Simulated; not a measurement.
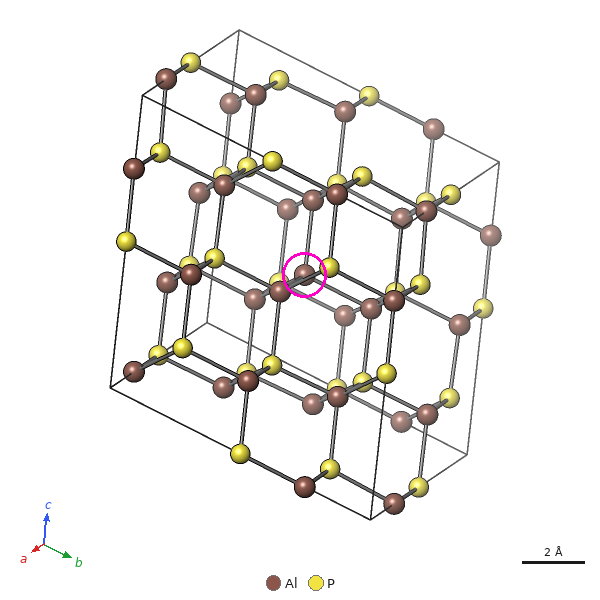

We look at a ball-and-stick model of the crystal from a general direction. The edges of the supercell are marked. The host is AlP, in a cell of 32 sites, and the cell carries a charge of -2. A ring marks the defect's site.

Question: Where does the cell differ from the host, and how?

Answer: Aluminium on a phosphorus site (an antisite). It is bonded to four Al in a tetrahedral arrangement at about 2.4 Å.

The atoms were relaxed in the host's cell with DFT PBE, scalar-relativistic, plane waves, PAW.

Timing: a run of the PBE relaxation behind this (32 atoms in its input) took 18 s (wall time) on 4 threads of Arm Neoverse V1, with a peak memory of 0.95 GiB. The machine was shared, so the time is rough. The program was a development build.
